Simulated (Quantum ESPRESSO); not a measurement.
**Single-point calculation, with input and output: Cu3Pd (part 1 of 2)**

The run: single-point calculation of Cu3Pd (Pm-3m, 4 atoms in the cell). Method and program: Kohn-Sham DFT of a periodic cell, PBEsol, GBRV 1.5 PBEsol, no spin polarisation (Quantum ESPRESSO 7.5).

The structure derives from an entry of the Crystallography Open Database. The volume is scaled by 0.98.

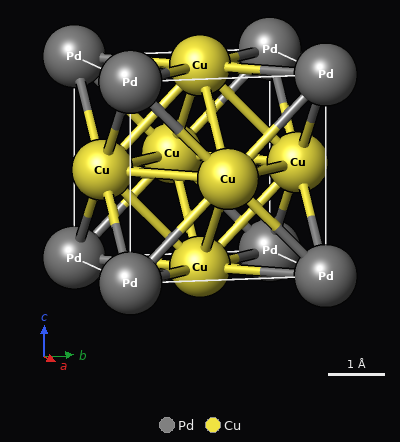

*The structure as given in the input (ball-and-stick view of the cell of the calculation, seen slightly off an axis).*

Near neighbours in the crystal (not all of them lie inside the picture): Pd has 12 Cu at 2.59 Å; Cu has 8 Cu at 2.59 Å and 4 Pd at 2.59 Å.

**The input**
```
&CONTROL
  calculation = 'scf'
  prefix = 'pwscf'
  outdir = './tmp'
  pseudo_dir = './pseudo'
  tprnfor = .true.
  tstress = .true.
  disk_io = 'nowf'
/
&SYSTEM
  ibrav = 0
  nat = 4
  ntyp = 2
  ecutwfc = 56
  ecutrho = 448
  nbnd = 48
  occupations = 'smearing'
  smearing = 'fd'
  degauss = 0.00367493
/
&ELECTRONS
  conv_thr = 8d-10
  electron_maxstep = 120
  mixing_beta = 0.5
/
ATOMIC_SPECIES
Pd   106.4200 pd_pbesol_v1.4.uspp.F.UPF
Cu    63.5460 cu_pbesol_v1.2.uspp.F.UPF
CELL_PARAMETERS angstrom
   3.6652341531    0.0000000000    0.0000000000
   0.0000000000    3.6652341531    0.0000000000
   0.0000000000    0.0000000000    3.6652341531
ATOMIC_POSITIONS crystal
Pd     0.0000000000    0.0000000000    0.0000000000
Cu     0.5000000000    0.5000000000    0.0000000000
Cu     0.5000000000    0.0000000000    0.5000000000
Cu     0.0000000000    0.5000000000    0.5000000000
K_POINTS automatic
7 7 7 0 0 0
```

Machine: 2 threads of AMD EPYC (Zen 3), 189 GiB of memory available, shared host.

Command:
```bash
OMP_NUM_THREADS=1 mpirun -n 2 pw.x -nk 2 -in pw.in > pw.out
```

**The program's output**
```
This program is part of the open-source Quantum ESPRESSO suite
     for quantum simulation of materials; please cite
         "P. Giannozzi et al., J. Phys.:Condens. Matter 21 395502 (2009);
         "P. Giannozzi et al., J. Phys.:Condens. Matter 29 465901 (2017);
         "P. Giannozzi et al., J. Chem. Phys. 152 154105 (2020);
          URL
     in publications or presentations arising from this work. More details at

     Message from routine setup:
     using ibrav=0 with symmetry is DISCOURAGED, use correct ibrav instead

     K-points division:     npool     =       2
     Subspace diagonalization in iterative solution of the eigenvalue problem:
     a serial algorithm will be used

     G-vector sticks info
     --------------------
     sticks:   dense  smooth     PW     G-vecs:    dense   smooth      PW
     Sum        1709     861    249                52971    18853    2969

     Using Slab Decomposition

     bravais-lattice index     =            0
     lattice parameter (alat)  =       6.9263  a.u.
     unit-cell volume          =     332.2781 (a.u.)^3
     number of atoms/cell      =            4
     number of atomic types    =            2
     number of electrons       =        73.00
     number of Kohn-Sham states=           48
     kinetic-energy cutoff     =      56.0000  Ry
     charge density cutoff     =     448.0000  Ry
     scf convergence threshold =      8.0E-10
     mixing beta               =       0.5000
     number of iterations used =            8  plain     mixing
     Exchange-correlation= SLA  PW   PSX  PSC
                           (   1   4  10   8   0   0   0)

     celldm(1)=   6.926289  celldm(2)=   0.000000  celldm(3)=   0.000000
     celldm(4)=   0.000000  celldm(5)=   0.000000  celldm(6)=   0.000000

     crystal axes: (cart. coord. in units of alat)
               a(1) = (   1.000000   0.000000   0.000000 )
               a(2) = (   0.000000   1.000000   0.000000 )
               a(3) = (   0.000000   0.000000   1.000000 )

     reciprocal axes: (cart. coord. in units 2 pi/alat)
               b(1) = (  1.000000  0.000000  0.000000 )
               b(2) = (  0.000000  1.000000  0.000000 )
               b(3) = (  0.000000  0.000000  1.000000 )

     PseudoPot. # 1 for Pd read from file:
     pd_pbesol_v1.4.uspp.F.UPF
     Pseudo is Ultrasoft + core correction, Zval = 16.0
     Generated by new atomic code, or converted to UPF format
     Using radial grid of  887 points,  6 beta functions with:
                l(1) =   0
                l(2) =   0
                l(3) =   1
                l(4) =   1
                l(5) =   2
                l(6) =   2
     Q(r) pseudized with  8 coefficients,  rinner =    1.130   1.130   1.130
                                                       1.130   1.130

     PseudoPot. # 2 for Cu read from file:
     cu_pbesol_v1.2.uspp.F.UPF
     Pseudo is Ultrasoft + core correction, Zval = 19.0
     Generated by new atomic code, or converted to UPF format
     Using radial grid of  867 points,  6 beta functions with:
                l(1) =   0
                l(2) =   0
                l(3) =   1
                l(4) =   1
                l(5) =   2
                l(6) =   2
     Q(r) pseudized with  8 coefficients,  rinner =    1.150   1.150   1.150
                                                       1.150   1.150

     atomic species   valence    mass     pseudopotential
     Pd               16.00   106.42000     Pd( 1.00)
     Cu               19.00    63.54600     Cu( 1.00)

     48 Sym. Ops., with inversion, found

   Cartesian axes

     site n.     atom                  positions (alat units)
         1        Pd     tau(   1) = (   0.0000000   0.0000000   0.0000000  )
         2        Cu     tau(   2) = (   0.5000000   0.5000000   0.0000000  )
         3        Cu     tau(   3) = (   0.5000000   0.0000000   0.5000000  )
         4        Cu     tau(   4) = (   0.0000000   0.5000000   0.5000000  )

     number of k points=    20  Fermi-Dirac smearing, width (Ry)=  0.0037
                       cart. coord. in units 2pi/alat
        k(    1) = (   0.0000000   0.0000000   0.0000000), wk =   0.0058309
        k(    2) = (   0.0000000   0.0000000   0.1428571), wk =   0.0349854
        k(    3) = (   0.0000000   0.0000000   0.2857143), wk =   0.0349854
        k(    4) = (   0.0000000   0.0000000   0.4285714), wk =   0.0349854
        k(    5) = (   0.0000000   0.1428571   0.1428571), wk =   0.0699708
        k(    6) = (   0.0000000   0.1428571   0.2857143), wk =   0.1399417
        k(    7) = (   0.0000000   0.1428571   0.4285714), wk =   0.1399417
        k(    8) = (   0.0000000   0.2857143   0.2857143), wk =   0.0699708
        k(    9) = (   0.0000000   0.2857143   0.4285714), wk =   0.1399417
        k(   10) = (   0.0000000   0.4285714   0.4285714), wk =   0.0699708
        k(   11) = (   0.1428571   0.1428571   0.1428571), wk =   0.0466472
        k(   12) = (   0.1428571   0.1428571   0.2857143), wk =   0.1399417
        k(   13) = (   0.1428571   0.1428571   0.4285714), wk =   0.1399417
        k(   14) = (   0.1428571   0.2857143   0.2857143), wk =   0.1399417
        k(   15) = (   0.1428571   0.2857143   0.4285714), wk =   0.2798834
        k(   16) = (   0.1428571   0.4285714   0.4285714), wk =   0.1399417
        k(   17) = (   0.2857143   0.2857143   0.2857143), wk =   0.0466472
        k(   18) = (   0.2857143   0.2857143   0.4285714), wk =   0.1399417
        k(   19) = (   0.2857143   0.4285714   0.4285714), wk =   0.1399417
        k(   20) = (   0.4285714   0.4285714   0.4285714), wk =   0.0466472

     Dense  grid:    52971 G-vectors     FFT dimensions: (  48,  48,  48)

     Smooth grid:    18853 G-vectors     FFT dimensions: (  36,  36,  36)

     Check: negative core charge=   -0.000002

     Initial potential from superposition of free atoms

     starting charge      69.5000, renormalised to      73.0000

     negative rho (up, down):  7.355E-02 0.000E+00
     Starting wfcs are   51 randomized atomic wfcs

     Self-consistent Calculation

     iteration #  1     ecut=    56.00 Ry     beta= 0.50
     Davidson diagonalization with overlap
     ethr =  1.00E-02,  avg # of iterations =  3.8

     negative rho (up, down):  7.210E-02 0.000E+00

     total energy              =   -1403.43544742 Ry
     estimated scf accuracy    <      13.03870719 Ry

     iteration #  2     ecut=    56.00 Ry     beta= 0.50
     Davidson diagonalization with overlap
     ethr =  1.00E-02,  avg # of iterations =  3.0

     negative rho (up, down):  7.340E-02 0.000E+00

     total energy              =   -1408.01724822 Ry
     estimated scf accuracy    <       9.27758931 Ry

     iteration #  3     ecut=    56.00 Ry     beta= 0.50
     Davidson diagonalization with overlap
     ethr =  1.00E-02,  avg # of iterations =  2.0

     negative rho (up, down):  7.358E-02 0.000E+00

     total energy              =   -1409.20732930 Ry
     estimated scf accuracy    <       0.43612190 Ry

     iteration #  4     ecut=    56.00 Ry     beta= 0.50
     Davidson diagonalization with overlap
     ethr =  5.97E-04,  avg # of iterations =  2.2

     negative rho (up, down):  7.380E-02 0.000E+00

     total energy              =   -1409.20244589 Ry
     estimated scf accuracy    <       0.13782830 Ry

     iteration #  5     ecut=    56.00 Ry     beta= 0.50
     Davidson diagonalization with overlap
     ethr =  1.89E-04,  avg # of iterations =  1.8

     negative rho (up, down):  7.388E-02 0.000E+00

     total energy              =   -1409.20676082 Ry
     estimated scf accuracy    <       0.01821206 Ry

     iteration #  6     ecut=    56.00 Ry     beta= 0.50
     Davidson diagonalization with overlap
     ethr =  2.49E-05,  avg # of iterations =  3.3

     negative rho (up, down):  7.392E-02 0.000E+00

     total energy              =   -1409.20897581 Ry
     estimated scf accuracy    <       0.00029739 Ry

     iteration #  7     ecut=    56.00 Ry     beta= 0.50
     Davidson diagonalization with overlap
     ethr =  4.07E-07,  avg # of iterations =  5.2

     negative rho (up, down):  7.393E-02 0.000E+00

     total energy              =   -1409.20906992 Ry
     estimated scf accuracy    <       0.00009323 Ry

     iteration #  8     ecut=    56.00 Ry     beta= 0.50
     Davidson diagonalization with overlap
     ethr =  1.28E-07,  avg # of iterations =  1.8

     negative rho (up, down):  7.394E-02 0.000E+00

     total energy              =   -1409.20908287 Ry
     estimated scf accuracy    <       0.00001635 Ry

     iteration #  9     ecut=    56.00 Ry     beta= 0.50
     Davidson diagonalization with overlap
     ethr =  2.24E-08,  avg # of iterations =  2.0

     negative rho (up, down):  7.394E-02 0.000E+00

     total energy              =   -1409.20908663 Ry
     estimated scf accuracy    <       0.00000636 Ry

     iteration # 10     ecut=    56.00 Ry     beta= 0.50
     Davidson diagonalization with overlap
     ethr =  8.72E-09,  avg # of iterations =  1.9

     negative rho (up, down):  7.394E-02 0.000E+00

     total energy              =   -1409.20908753 Ry
     estimated scf accuracy    <       0.00000036 Ry

     iteration # 11     ecut=    56.00 Ry     beta= 0.50
     Davidson diagonalization with overlap
     ethr =  4.96E-10,  avg # of iterations =  2.0

     negative rho (up, down):  7.394E-02 0.000E+00

     total energy              =   -1409.20908758 Ry
     estimated scf accuracy    <       0.00000004 Ry

     iteration # 12     ecut=    56.00 Ry     beta= 0.50
     Davidson diagonalization with overlap
     ethr =  5.32E-11,  avg # of iterations =  2.0

     negative rho (up, down):  7.394E-02 0.000E+00

     total energy              =   -1409.20908759 Ry
     estimated scf accuracy    <          1.4E-09 Ry

     iteration # 13     ecut=    56.00 Ry     beta= 0.50
     Davidson diagonalization with overlap
     ethr =  1.88E-12,  avg # of iterations =  2.5

     negative rho (up, down):  7.394E-02 0.000E+00

     total energy              =   -1409.20908759 Ry
     estimated scf accuracy    <          1.2E-09 Ry

     iteration # 14     ecut=    56.00 Ry     beta= 0.50
     Davidson diagonalization with overlap
     ethr =  1.67E-12,  avg # of iterations =  1.0

     negative rho (up, down):  7.394E-02 0.000E+00

     End of self-consistent calculation

          k = 0.0000 0.0000 0.0000 (  2373 PWs)   bands (ev):

   -94.8932 -94.8816 -94.8816 -52.4751 -52.4751 -52.4751 -52.4162 -52.4162
   -52.4162 -52.4052 -52.4052 -52.4052 -32.9882 -32.9882 -32.9882   8.1115
    11.6843  11.6843  12.4549  12.4549  12.4549  12.5678  14.2409  14.2409
    14.2409  15.1641  15.1641  15.6567  15.7947  15.7947  15.7947  16.1475
    16.1475  16.5895  16.5895  16.5895  18.9694  18.9694  18.9694  25.3844
    25.4447  25.4447  29.2217  29.2217  29.2217  31.4252  31.4252  31.4252

          k = 0.0000 0.0000 0.1429 (  2369 PWs)   bands (ev):

   -94.8927 -94.8821 -94.8816 -52.4736 -52.4736 -52.4724 -52.4167 -52.4167
   -52.4163 -52.4080 -52.4062 -52.4062 -32.9899 -32.9883 -32.9883   8.3631
    11.7806  11.8037  12.5283  12.5417  12.5417  12.6419  14.1563  14.3072
    14.3072  15.0920  15.1893  15.5077  15.5077  15.5872  15.7948  16.0072
    16.0714  16.1997  16.1997  16.5846  17.8580  19.7288  19.7288  25.3983
    25.4374  26.9952  28.7211  28.8577  28.8577  30.4418  31.0729  31.0729

          k = 0.0000 0.0000 0.2857 (  2344 PWs)   bands (ev):

   -94.8913 -94.8834 -94.8816 -52.4700 -52.4700 -52.4652 -52.4182 -52.4182
   -52.4165 -52.4155 -52.4082 -52.4082 -32.9936 -32.9883 -32.9883   9.0915
    11.8663  12.1082  12.7305  12.8000  12.8000  12.8697  13.9285  14.5009
    14.5009  14.7702  14.7702  14.9007  15.2433  15.3803  15.5212  15.7040
    15.7040  15.7951  15.9137  16.2055  16.5740  21.2672  21.2672  25.2745
    25.5399  27.1968  27.1968  27.8930  28.7868  30.2621  31.8655  31.8655

          k = 0.0000 0.0000 0.4286 (  2356 PWs)   bands (ev):
```

Timing: the PBEsol single point behind this (4 atoms in its input) took 64 s on 2 MPI ranks of AMD EPYC (Zen 3). The machine was shared with other jobs.
